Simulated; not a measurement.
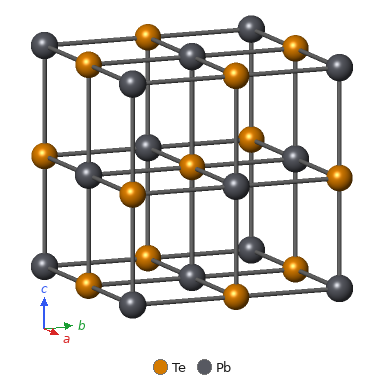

System: TePb, space group Fm-3m (No. 225). The picture shows the conventional cell.

The given structure:
```yaml
crystal:
  lattice:
    - [0.00000, 3.22700, 3.22700]
    - [3.22700, 0.00000, 3.22700]
    - [3.22700, 3.22700, 0.00000]
  atoms:
    - { symbol: Te, position: [0.50000, 0.50000, 0.50000] }
    - { symbol: Pb, position: [0.00000, 0.00000, 0.00000] }
```

Method: periodic Kohn-Sham DFT of a crystal at fixed atoms, scaled to the stated factor times the given cell; pressure positive in compression. Level: PBEsol, no spin-orbit coupling.

```json
{"setting": "method", "value": "all-electron PAW"}
{"setting": "relativity", "value": "scalar"}
{"setting": "k mesh", "value": "10×10×10"}
{"setting": "occupations", "value": "Fermi–Dirac"}
{"setting": "smearing width", "value": "0.03 eV"}
{"setting": "nucleus", "value": "Gaussian"}
```

V(given) is 33.60 Å³/atom.

What does the calculation give for the pressure against V/V(given)? The V/V(given) takes the values 0.94, 0.98, 1.01, 1.04.

The pressure falls from 2.897 GPa at V/V(given) 0.94 to −1.796 GPa at 1.04, and changes sign near 1.00.

```
V/V(given)  pressure (GPa)
      0.94           2.897
      0.98           0.702
      1.01          -0.651
      1.04          -1.796
```

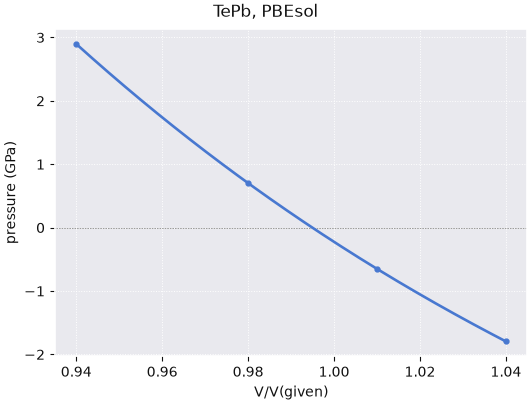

Note: no spin-orbit coupling on heavy atoms.

Cost: 4 timed runs behind this (inputs of 2 atoms) took 7.1 to 7.3 s of wall time each, on one thread of Arm Neoverse V1. Launch command: `dft run input.yaml --threads 1 --pin off --max-ram 3072MiB --backend cpu --events-out ev --progress --plain --runs-dir out`. The hosts were shared, so the times are rough. The program was a development build.
